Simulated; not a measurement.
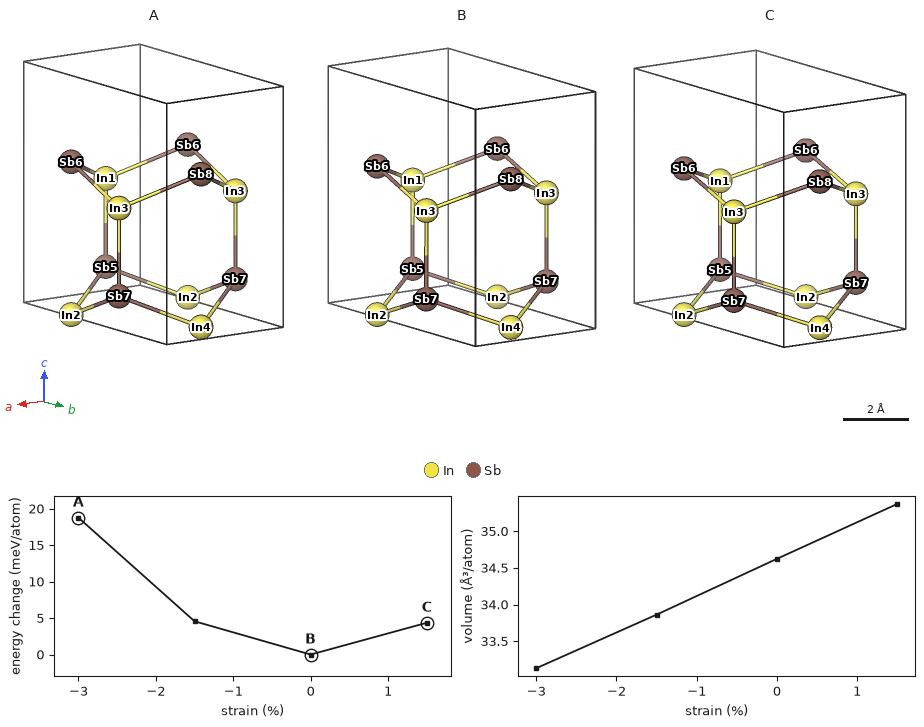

Members of a series of calculations on crystalline InSb (set up in Cmc2_1), marked on the first curve. Style: ball-and-stick. Shown: the cell of the calculation, from a free direction.

The calculation used an electronic-structure code, DFT PBEsol, scalar-relativistic, plane waves, PAW. Set-up: plane-wave cutoff 420 eV; k-point mesh 8 × 6 × 6; occupations gaussian; smearing width 0.1 eV; no spin polarisation.

Q: Which kind of strain is it, and how does the structure respond?

A: Biaxial strain in the a–b plane, c and atoms relaxed. A (strain −3.0 %): energy change 18.8 meV/atom, volume 33.13 Å³ per atom. B (strain 0.0 %): energy change 0.0 meV/atom, volume 34.62 Å³ per atom. C (strain 1.5 %): energy change 4.4 meV/atom, volume 35.37 Å³ per atom. The rest compares A with C. The drawn cell changes as follows: a 4.459 → 4.665 Å (+4.6 %), b 7.725 → 8.083 Å (+4.6 %), c 7.695 → 7.504 Å (−2.5 %); the volume changes by +6.8 %. Among the bonded contacts that change: In–Sb 2.774 → 2.845 Å, In–Sb 2.815 → 2.837 Å.

Wall times with 8 atoms in the input, where recorded: PBEsol single point, 50 s; PBEsol cell relaxation (3 runs), 5.3 to 5.8 min each. They ran on one thread of Intel Xeon 6975P-C (Granite Rapids). The times give a sense of scale, and aren't a controlled comparison. The hosts were shared, so the times are rough. The program was a development build.
